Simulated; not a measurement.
**Ba₂CaTeO₆: density, localisation and related maps**

Input file:

```
crystal:
  lattice:
    - [0.0, 4.1398727256, 4.1398727256]
    - [4.1398727256, 0.0, 4.1398727256]
    - [4.1398727256, 4.1398727256, 0.0]
  atoms:
    - { symbol: Ba, position: [0.75, 0.75, 0.75] }
    - { symbol: Ba, position: [0.25, 0.25, 0.25] }
    - { symbol: Ca, position: [0.0, 0.0, 0.0] }
    - { symbol: Te, position: [0.5, 0.5, 0.5] }
    - { symbol: O, position: [0.7318595117, 0.2681404883, 0.7318595117] }
    - { symbol: O, position: [0.7318595117, 0.2681404883, 0.2681404883] }
    - { symbol: O, position: [0.7318595117, 0.7318595117, 0.2681404883] }
    - { symbol: O, position: [0.2681404883, 0.2681404883, 0.7318595117] }
    - { symbol: O, position: [0.2681404883, 0.7318595117, 0.7318595117] }
    - { symbol: O, position: [0.2681404883, 0.7318595117, 0.2681404883] }
basis:
  ecutwfc: 420
kpoints:
  mp_grid: { grid: [6, 6, 6] }
hamiltonian:
  xc: lda
scf:
  occupations: { method: gaussian, width: 0.02 }
output:
  forces: true
  stress: true
  eigenvalues: true
  write_density: true
  write_potential: true
  elf: true
  volumetric_format: npy
relax:
  adjacent_minimum: "off"
  f_tol: 0.005
  max_steps: 80
  cell: { stress_tol: 0.05 }
```

Launched as:

```sh
dft run input.yaml --threads 4 --pin off --max-ram 10240MiB --backend cpu --events-out ev --progress --plain --runs-dir out
```

Below, planes, directions and counts refer to the conventional cell (a = 8.28 Å, b = 8.28 Å, c = 8.28 Å, α = 90.00°, β = 90.00°, γ = 90.00°).

The fields are those of the run's last geometry, not of the input's.

Space group Fm-3m; a cell that goes back to a database of computed crystals (as listed there, or changed since), not necessarily the ambient phase.

The calculation used DFT LDA, scalar-relativistic, plane waves, PAW.

Core electrons are frozen (PAW), and the valence fields are smoothed inside the atomic spheres.

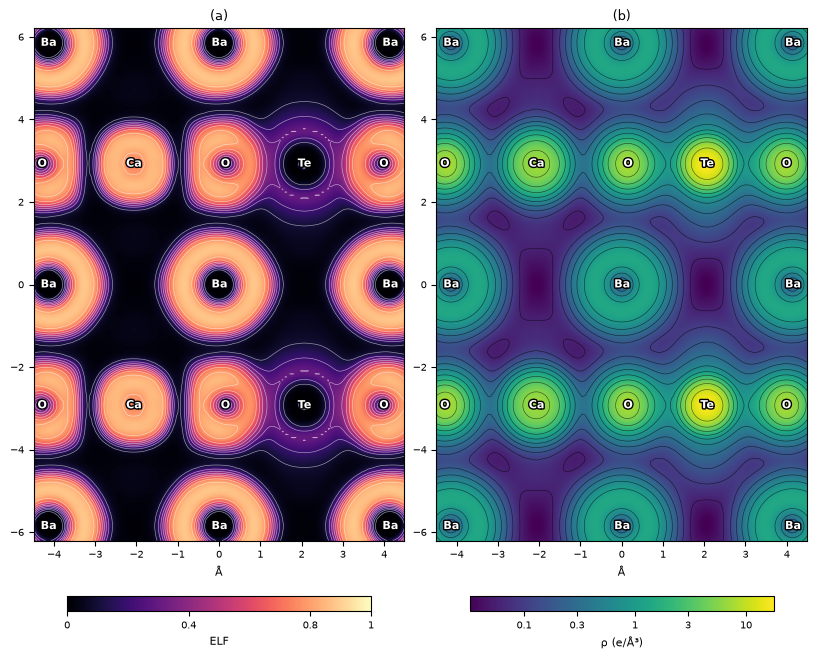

Figure 1. (a) electron localisation function; (b) valence pseudo-density on the (110) plane of the conventional cell.

### What does the map show?

- Atoms in the plane: Ba, Ca, Te and O.
- Te–O (1.92 Å): ρ at the midpoint is about 0.97 e/Å³; the ELF peaks at about 0.80 in the valence shell of O, 0.6 Å from its nucleus, and is about 0.45 at the midpoint.
- Ca–O (2.22 Å): ρ is about 0.35 e/Å³ halfway; the ELF peaks at about 0.80 in the valence shell of O, 0.6 Å from its nucleus, and drops to about 0.10 between the two atoms (a closed-shell, largely ionic contact).
- Ba–O (2.93 Å): the density is about 0.16 e/Å³ at the midpoint; the ELF is about 0.10 at the midpoint; a largely ionic contact.
- Between the atoms the lowest density in this plane is 0.03 e/Å³.
- The features right at Ba and Ca lie inside the PAW spheres, where the map follows smoothed inner orbitals and isn't to be read closely.

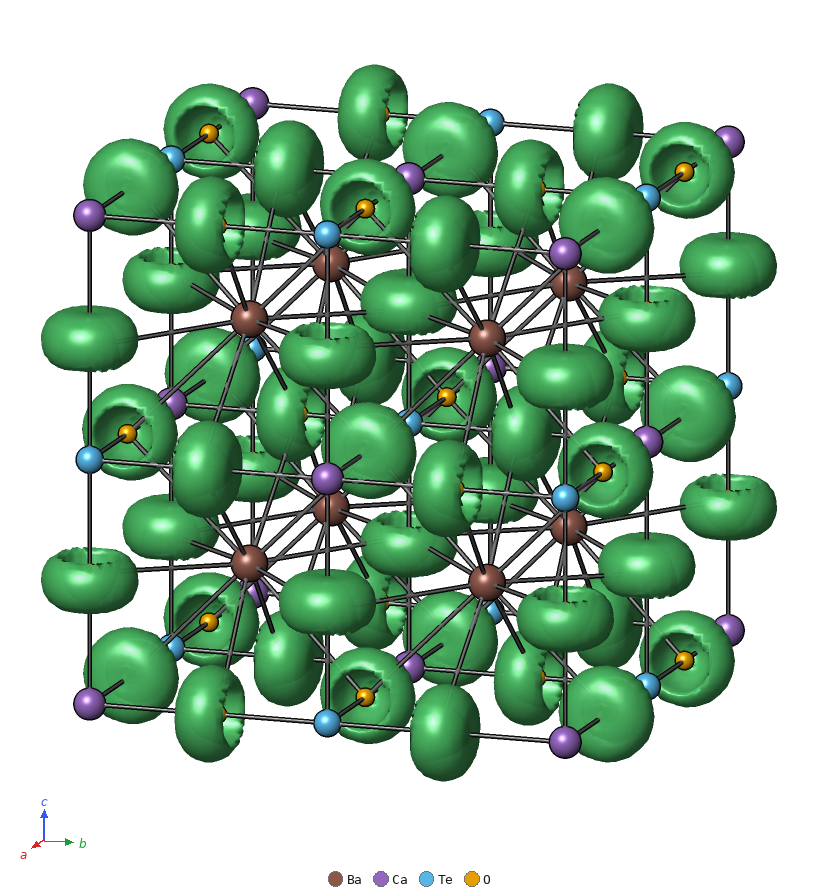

Figure 2. Isosurface of the electron localisation function at 0.8 (green), seen slightly off an axis. Core shells and regions of very low density are left out. Sticks mark near contacts.

### Describe the localisation domains.

At this value the surface marks out 24 regions wrapped around O (the valence shell of each), counted in one cell of 40 atoms. Regions shared between cells count once.

### Does the calculation give a band gap?

It is gapped, with a Kohn–Sham gap of 3.6 eV at the computed k-points (the band edges may lie off the mesh, which would make the gap smaller).

The LDA cell relaxation behind this (10 atoms in its input) needed 6.6 s on 4 threads of Intel Xeon Platinum 8488C (Sapphire Rapids), with a peak memory of 0.62 GiB. The host was shared, and the program was a development build.
